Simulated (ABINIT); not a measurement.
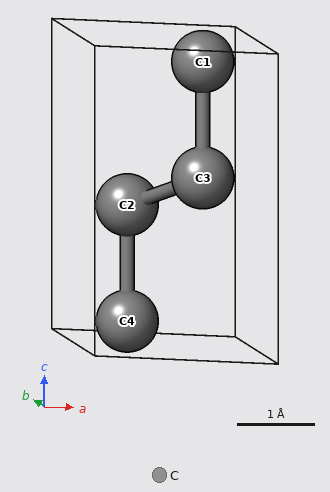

The structure (ball-and-stick view of the cell of the calculation, seen at an oblique angle; atoms are numbered from 1 in the order of the input). An atom can appear more than once, as a periodic image.

Run report: C, oneshot calculation (part 1 of 3)

- system: C (P6₃/mmc, 4 atoms in the cell)
- method: Kohn-Sham DFT of a periodic cell, PBE, PseudoDojo NC SR PBE v0.4 stringent, no spin polarisation (ABINIT 10.8.3)

The structure derives from an entry of the Crystallography Open Database.

## What the program printed
```
.Version 10.8.3 of ABINIT
 DATASET    1 : space group P6_3/m m c (#194); Bravais hP (primitive hexag.)
================================================================================
 Values of the parameters that define the memory need for DATASET  1.
     intxc =       0    ionmov =       0      iscf =       7    lmnmax =       4
     lnmax =       4     mgfft =      48  mpssoang =       2    mqgrid =    3001
     natom =       4  nloc_mem =       1    nspden =       1   nspinor =       1
    nsppol =       1      nsym =      24    n1xccc =    2501    ntypat =       1
    occopt =       1   xclevel =       2
       mpw =        1929          nfft =       43200          nkpt =          24
================================================================================
================================================================================

 DATASET    2 : space group P6_3/m m c (#194); Bravais hP (primitive hexag.)
================================================================================
 Values of the parameters that define the memory need for DATASET  2.
     intxc =       0    ionmov =       0      iscf =      -2    lmnmax =       4
     lnmax =       4     mgfft =      48  mpssoang =       2    mqgrid =    3001
     natom =       4  nloc_mem =       1    nspden =       1   nspinor =       1
    nsppol =       1      nsym =      24    n1xccc =    2501    ntypat =       1
    occopt =       1   xclevel =       2
       mpw =        1929          nfft =       43200          nkpt =          24
================================================================================
================================================================================

 DATASET    3 : space group P6_3/m m c (#194); Bravais hP (primitive hexag.)
================================================================================
 Values of the parameters that define the memory need for DATASET  3.
     intxc =       0    ionmov =       0      iscf =       7    lmnmax =       4
     lnmax =       4     mgfft =      48  mpssoang =       2    mqgrid =    3001
     natom =       4  nloc_mem =       1    nspden =       1   nspinor =       1
    nsppol =       1      nsym =      24    n1xccc =    2501    ntypat =       1
    occopt =       1   xclevel =       0
       mpw =        1929          nfft =       43200          nkpt =          24
================================================================================
================================================================================

--------------------------------------------------------------------------------
------------- Echo of variables that govern the present computation ------------
--------------------------------------------------------------------------------
 -outvars: echo values of preprocessed input variables --------
            acell      4.7660782622E+00  4.7660782622E+00  7.7830260222E+00 Bohr
              amu      1.20110000E+01
           diemac      6.00000000E+00
             ecut1     4.10000000E+01 Hartree
             ecut2     4.10000000E+01 Hartree
             ecut3     4.10000000E+01 Hartree
         ecutsigx1     0.00000000E+00 Hartree
         ecutsigx2     0.00000000E+00 Hartree
         ecutsigx3     4.10000000E+01 Hartree
          ecutwfn1     0.00000000E+00 Hartree
          ecutwfn2     0.00000000E+00 Hartree
          ecutwfn3     4.10000000E+01 Hartree
            fftgw1         21
            fftgw2         21
            fftgw3          1
           getden1          0
           getden2          1
           getden3          1
           getwfk1          0
           getwfk2          0
           getwfk3          2
        gwcalctyp1          0
        gwcalctyp2          0
        gwcalctyp3          5
       gw_qprange1          0
       gw_qprange2          0
       gw_qprange3          4
             iscf1          7
             iscf2         -2
             iscf3          7
              ixc          11
        ixc_sigma1          1
        ixc_sigma2          1
        ixc_sigma3         40
           jdtset        1    2    3
                       outvar_i_n : Printing only first  50 k-points.
         kptrlatt        7    0    0      0    7    0      0    0    4
          kptrlen      3.11321041E+01
            natom           4
            nband1          8
            nband2         20
            nband3         16
          nbandhf           8
           nbdbuf1          0
           nbdbuf2          4
           nbdbuf3          0
           ndtset           3
            ngfft          30      30      48
             nkpt          24
           nkpthf         196
          npwsigx1          0
          npwsigx2          0
          npwsigx3       1919
            nstep1         80
            nstep2        120
            nstep3         80
             nsym          24
           ntypat           1
        optdriver1          0
        optdriver2          0
        optdriver3          4
           prtden1          1
           prtden2          0
           prtden3          1
        prtebands           0
           prteig           0
            prtwf1          0
            prtwf2          1
            prtwf3          1
            rprim      1.0000000000E+00  0.0000000000E+00  0.0000000000E+00
                      -5.0000000000E-01  8.6602540380E-01  0.0000000000E+00
                       0.0000000000E+00  0.0000000000E+00  1.0000000000E+00
          spgroup         194
           tolvrs1     1.00000000E-12
           tolvrs2     0.00000000E+00
           tolvrs3     0.00000000E+00
           tolwfr1     0.00000000E+00
           tolwfr2     1.00000000E-12
           tolwfr3     0.00000000E+00
            typat      1  1  1  1
          usefock1          0
          usefock2          0
          usefock3          1
           xangst      1.2610500000E+00  7.2806755697E-01  3.8611875000E+00
                      -1.8667289936E-16  1.4561351139E+00  1.8018875000E+00
                       1.2610500000E+00  7.2806755697E-01  2.3167125000E+00
                      -1.8667289936E-16  1.4561351139E+00  2.5741250000E-01
            xcart      2.3830391311E+00  1.3758482838E+00  7.2965868958E+00
                      -3.5276065492E-16  2.7516965677E+00  3.4050738847E+00
                       2.3830391311E+00  1.3758482838E+00  4.3779521375E+00
                      -3.5276065492E-16  2.7516965677E+00  4.8643912639E-01
             xred      6.6666666667E-01  3.3333333333E-01  9.3750000000E-01
                       3.3333333333E-01  6.6666666667E-01  4.3750000000E-01
                       6.6666666667E-01  3.3333333333E-01  5.6250000000E-01
                       3.3333333333E-01  6.6666666667E-01  6.2500000000E-02
            znucl        6.00000

================================================================================

 chkinp: Checking input parameters for consistency, jdtset=   1.

 chkinp: Checking input parameters for consistency, jdtset=   2.

 chkinp: Checking input parameters for consistency, jdtset=   3.

================================================================================
== DATASET  1 ==================================================================

--- !DatasetInfo
iteration_state: {dtset: 1, }
dimensions: {natom: 4, nkpt: 24, mband: 8, nsppol: 1, nspinor: 1, nspden: 1, mpw: 1929, }
cutoff_energies: {ecut:  41.0, pawecutdg:  -1.0, }
electrons: {nelect:   1.60000000E+01, charge:   0.00000000E+00, occopt:   1.00000000E+00, tsmear:   1.00000000E-02, }
meta: {optdriver: 0, ionmov: 0, optcell: 0, iscf: 7, paral_kgb: 0, }
...

 Exchange-correlation functional for the present dataset will be:
  GGA: Perdew-Burke-Ernzerhof functional - ixc=11
  J.P.Perdew, K.Burke, M.Ernzerhof, PRL 77, 3865 (1996)

 Real(R)+Recip(G) space primitive vectors, cartesian coordinates (Bohr,Bohr^-1):
 R(1)=  4.7660783  0.0000000  0.0000000  G(1)=  0.2098161  0.1211374  0.0000000
 R(2)= -2.3830391  4.1275449  0.0000000  G(2)=  0.0000000  0.2422748  0.0000000
 R(3)=  0.0000000  0.0000000  7.7830260  G(3)=  0.0000000  0.0000000  0.1284847
 Unit cell volume ucvol=  1.5310926E+02 bohr^3
 Angles (23,13,12)=  9.00000000E+01  9.00000000E+01  1.20000000E+02 degrees

 getcut: wavevector=  0.0000  0.0000  0.0000  ngfft=  30  30  48
         ecut(hartree)=     41.000   => boxcut(ratio)=   2.13962

--- Pseudopotential description ------------------------------------------------
- pspini: atom type   1  psp file is ./C.upf
   6.00000   4.00000  171031                  znucl, zion, pspdat
12 -101130 1 -1 1248                          pspcod,pspxc,lmax,lloc,mmax
     nproj     2     2

   2.76061875E+02                                ecore*ucvol(ha*bohr**3)
--------------------------------------------------------------------------------

================================================================================

--- !BeginCycle
iteration_state: {dtset: 1, }
solver: {iscf: 7, nstep: 80, nline: 4, wfoptalg: 0, }
tolerances: {tolvrs: 1.00E-12, }
...

     iter   Etot(hartree)      deltaE(h)  residm     vres2
 ETOT  1  -24.028130921585    -2.403E+01 2.487E-01 7.849E+01
 ETOT  2  -24.070591596662    -4.246E-02 1.404E-04 4.998E-01
 ETOT  3  -24.070668071728    -7.648E-05 8.290E-06 4.921E-03
 ETOT  4  -24.070668539223    -4.675E-07 4.934E-07 8.873E-05
 ETOT  5  -24.070668547232    -8.009E-09 2.038E-08 1.601E-07
 ETOT  6  -24.070668547397    -1.647E-10 1.803E-09 1.191E-09
 ETOT  7  -24.070668547405    -8.288E-12 7.935E-11 7.125E-12
 ETOT  8  -24.070668547406    -6.004E-13 7.244E-12 1.446E-13

 At SCF step    8       vres2   =  1.45E-13 < tolvrs=  1.00E-12 =>converged.

 Cartesian components of stress tensor (hartree/bohr^3)
  sigma(1 1)=  1.66836469E-04  sigma(3 2)=  0.00000000E+00
  sigma(2 2)=  1.66836469E-04  sigma(3 1)=  0.00000000E+00
  sigma(3 3)= -6.75501531E-04  sigma(2 1)=  0.00000000E+00

--- !ResultsGS
iteration_state: {dtset: 1, }
comment   : Summary of ground state results
lattice_vectors:
- [  4.7660783,   0.0000000,   0.0000000, ]
- [ -2.3830391,   4.1275449,   0.0000000, ]
- [  0.0000000,   0.0000000,   7.7830260, ]
lattice_lengths: [   4.76608,    4.76608,    7.78303, ]
lattice_angles: [ 90.000,  90.000, 120.000, ] # degrees, (23, 13, 12)
lattice_volume:   1.5310926E+02
convergence: {deltae: -6.004E-13, res2:  1.446E-13, residm:  7.244E-12, diffor: null, }
etotal    :  -2.40706685E+01
entropy   :   0.00000000E+00
fermie    :   3.89007962E-01
cartesian_stress_tensor: # hartree/bohr^3
- [  1.66836469E-04,   0.00000000E+00,   0.00000000E+00, ]
- [  0.00000000E+00,   1.66836469E-04,   0.00000000E+00, ]
- [  0.00000000E+00,   0.00000000E+00,  -6.75501531E-04, ]
pressure_GPa:   3.3523E+00
xred      :
- [  6.6667E-01,   3.3333E-01,   9.3750E-01,  C]
- [  3.3333E-01,   6.6667E-01,   4.3750E-01,  C]
- [  6.6667E-01,   3.3333E-01,   5.6250E-01,  C]
- [  3.3333E-01,   6.6667E-01,   6.2500E-02,  C]
cartesian_forces: # hartree/bohr
- [  1.69488104E-28,   2.28326005E-28,  -7.47017480E-04, ]
- [ -1.69488104E-28,   3.26180008E-29,  -7.47017480E-04, ]
- [ -5.64960346E-29,   9.78540023E-29,   7.47017480E-04, ]
- [  5.64960346E-29,  -3.58798009E-28,   7.47017480E-04, ]
force_length_stats: {min:   7.47017480E-04, max:   7.47017480E-04, mean:   7.47017480E-04, }
...

 Integrated electronic density in atomic spheres:
 ------------------------------------------------
 Atom  Sphere_radius  Integrated_density
    1        2.00000          4.70329699
    2        2.00000          4.70329699
    3        2.00000          4.70329699
    4        2.00000          4.70329699
================================================================================

 ----iterations are completed or convergence reached----

 Mean square residual over all n,k,spin=   45.996E-15; max=  72.442E-13
 reduced coordinates (array xred) for    4 atoms
       0.666666666667      0.333333333333      0.937500000000
       0.333333333333      0.666666666667      0.437500000000
       0.666666666667      0.333333333333      0.562500000000
       0.333333333333      0.666666666667      0.062500000000
 rms dE/dt=  3.3567E-03; max dE/dt=  5.8141E-03; dE/dt below (all hartree)
    1      -0.000000000000     -0.000000000000      0.005814056484
    2       0.000000000000     -0.000000000000      0.005814056484
    3       0.000000000000     -0.000000000000     -0.005814056484
    4       0.000000000000      0.000000000000     -0.005814056484

 cartesian coordinates (angstrom) at end:
    1      1.26105000000000     0.72806755697466     3.86118750000000
    2     -0.00000000000000     1.45613511394932     1.80188750000000
    3      1.26105000000000     0.72806755697466     2.31671250000000
    4     -0.00000000000000     1.45613511394932     0.25741250000000

 cartesian forces (hartree/bohr) at end:
    1      0.00000000000000     0.00000000000000    -0.00074701747971
    2     -0.00000000000000     0.00000000000000    -0.00074701747971
    3     -0.00000000000000     0.00000000000000     0.00074701747971
    4      0.00000000000000    -0.00000000000000     0.00074701747971
 frms,max,avg= 4.3129074E-04 7.4701748E-04   0.000E+00  0.000E+00  0.000E+00 h/b

 cartesian forces (eV/Angstrom) at end:
    1      0.00000000000000     0.00000000000000    -0.03841318327375
    2     -0.00000000000000     0.00000000000000    -0.03841318327375
    3     -0.00000000000000     0.00000000000000     0.03841318327375
    4      0.00000000000000    -0.00000000000000     0.03841318327375
 frms,max,avg= 2.2177862E-02 3.8413183E-02   0.000E+00  0.000E+00  0.000E+00 e/A
 length scales=  4.766078262152  4.766078262152  7.783026022164 bohr
              =  2.522100000000  2.522100000000  4.118600000000 angstroms
 Fermi (or HOMO) energy (hartree) =   0.38901   Average Vxc (hartree)=  -0.49337
 Eigenvalues (hartree) for nkpt=  24  k points:
 kpt#   1, nband=  8, wtk=  0.00510, kpt=  0.0000  0.0000  0.0000 (reduced coord)
  -0.41227   -0.19740   -0.11499    0.26821    0.26821    0.37233    0.38901    0.38901
 prteigrs : prtvol=0 or 1, do not print more k-points.

--- !EnergyTerms
iteration_state     : {dtset: 1, }
comment             : Components of total free energy in Hartree
kinetic             :  1.69542229542723E+01
hartree             :  1.96893461466899E+00
xc                  : -8.68212564191320E+00
Ewald energy        : -2.55367483013260E+01
psp_core            :  1.80303841717786E+00
local_psp           : -9.44699952321236E+00
non_local_psp       : -1.13099106707352E+00
total_energy        : -2.40706685474060E+01
total_energy_eV     : -6.54996259042450E+02
band_energy         :  7.72105987812604E-01
...

 Cartesian components of stress tensor (hartree/bohr^3)
  sigma(1 1)=  1.66836469E-04  sigma(3 2)=  0.00000000E+00
  sigma(2 2)=  1.66836469E-04  sigma(3 1)=  0.00000000E+00
  sigma(3 3)= -6.75501531E-04  sigma(2 1)=  0.00000000E+00

-Cartesian components of stress tensor (GPa)         [Pressure=  3.3523E+00 GPa]
- sigma(1 1)=  4.90849839E+00  sigma(3 2)=  0.00000000E+00
- sigma(2 2)=  4.90849837E+00  sigma(3 1)=  0.00000000E+00
- sigma(3 3)= -1.98739412E+01  sigma(2 1)=  0.00000000E+00

================================================================================
== DATASET  2 ==================================================================

--- !DatasetInfo
iteration_state: {dtset: 2, }
dimensions: {natom: 4, nkpt: 24, mband: 20, nsppol: 1, nspinor: 1, nspden: 1, mpw: 1929, }
cutoff_energies: {ecut:  41.0, pawecutdg:  -1.0, }
electrons: {nelect:   1.60000000E+01, charge:   0.00000000E+00, occopt:   1.00000000E+00, tsmear:   1.00000000E-02, }
meta: {optdriver: 0, ionmov: 0, optcell: 0, iscf: -2, paral_kgb: 0, }
...

 mkfilename : getden/=0, take file _DEN from output of DATASET   1.

 Exchange-correlation functional for the present dataset will be:
  GGA: Perdew-Burke-Ernzerhof functional - ixc=11
  J.P.Perdew, K.Burke, M.Ernzerhof, PRL 77, 3865 (1996)

 Real(R)+Recip(G) space primitive vectors, cartesian coordinates (Bohr,Bohr^-1):
 R(1)=  4.7660783  0.0000000  0.0000000  G(1)=  0.2098161  0.1211374  0.0000000
 R(2)= -2.3830391  4.1275449  0.0000000  G(2)=  0.0000000  0.2422748  0.0000000
 R(3)=  0.0000000  0.0000000  7.7830260  G(3)=  0.0000000  0.0000000  0.1284847
 Unit cell volume ucvol=  1.5310926E+02 bohr^3
 Angles (23,13,12)=  9.00000000E+01  9.00000000E+01  1.20000000E+02 degrees

 getcut: wavevector=  0.0000  0.0000  0.0000  ngfft=  30  30  48
         ecut(hartree)=     41.000   => boxcut(ratio)=   2.13962
--------------------------------------------------------------------------------
```

Launch command: `abinit run.abi > log 2>&1`.
